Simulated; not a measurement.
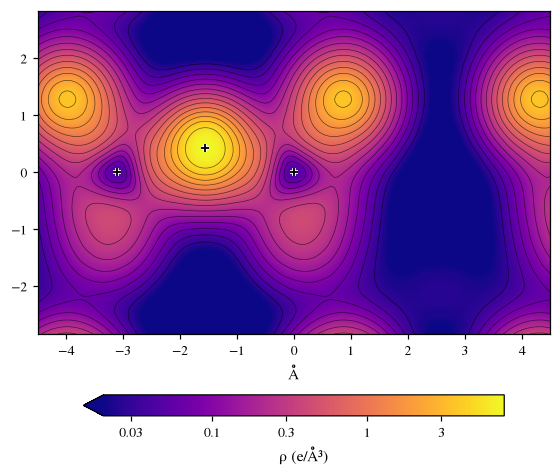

The valence pseudo-density on a plane through atoms (crosses mark nuclei in the plane).

Theory: DFT r2SCAN, scalar-relativistic, plane waves, PAW.

Candidates:
A. SiO2, a = 8.29 Å, b = 8.79 Å, c = 4.98 Å, α = 90.00°, β = 90.00°, γ = 90.00°. Space group Ama2; a cell that goes back to a database of computed crystals (as listed there, or changed since), not necessarily the ambient phase.
B. TiGe2, a = 5.03 Å, b = 8.62 Å, c = 8.75 Å, α = 90.00°, β = 90.00°, γ = 90.00°. Space group Fddd; computed without spin polarisation.

### Which system is this?

Candidate A: SiO2 on the (010) plane of the conventional cell, which holds Si and O. Si–O (1.61 Å): ρ is about 1.3 e/Å³ halfway.

Timing: of two timed runs behind this (r2SCAN cell relaxation), the shorter needed 1.8 min of wall time and the longer 11 min, on 1 to 2 threads of Arm Neoverse V1 or Intel Xeon Platinum 8375C (Ice Lake). Shared hosts; development build.
